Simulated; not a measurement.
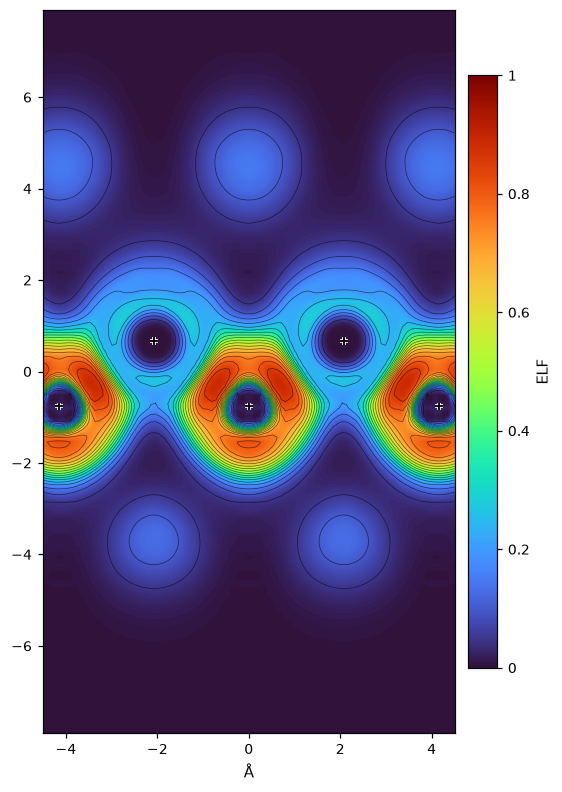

The electron localisation function on a plane through atoms (crosses mark nuclei in the plane).

These are results of DFT PBEsol, scalar-relativistic, plane waves, PAW, not measurements.

Candidates:
A. In3P3CO (slab), a = 4.16 Å, b = 4.16 Å, c = 27.50 Å, α = 90.00°, β = 90.00°, γ = 90.00°. Relaxed with some atoms held in place (force components of up to 0.8 eV/Å remain on those).
B. Ni3Sn4, a = 12.12 Å, b = 4.03 Å, c = 5.19 Å, α = 90.00°, β = 105.33°, γ = 90.00°. Space group C2/m; computed without spin polarisation.
C. InP (slab), a = 4.16 Å, b = 4.16 Å, c = 24.35 Å, α = 90.00°, β = 90.00°, γ = 90.00°. Relaxed with some atoms held in place (force components of up to 0.7 eV/Å remain on those).

Question: Which system is this?

Answer: Candidate C: InP on the (010) plane of the calculation cell, a cut from vacuum to vacuum, which holds P and In. In–P (2.52 Å): the ELF peaks at about 0.90 in the valence shell of P, 0.9 Å from its nucleus, and is about 0.55 at the midpoint.

Timing: 3 timed runs behind this (inputs of 6 to 14 atoms) took 44 s to 2.1 min of wall time each, on 2 threads of Arm Neoverse V2 or Intel Xeon Platinum 8259CL (Skylake/Cascade Lake). The hosts were shared, so the times are rough. The program was a development build.
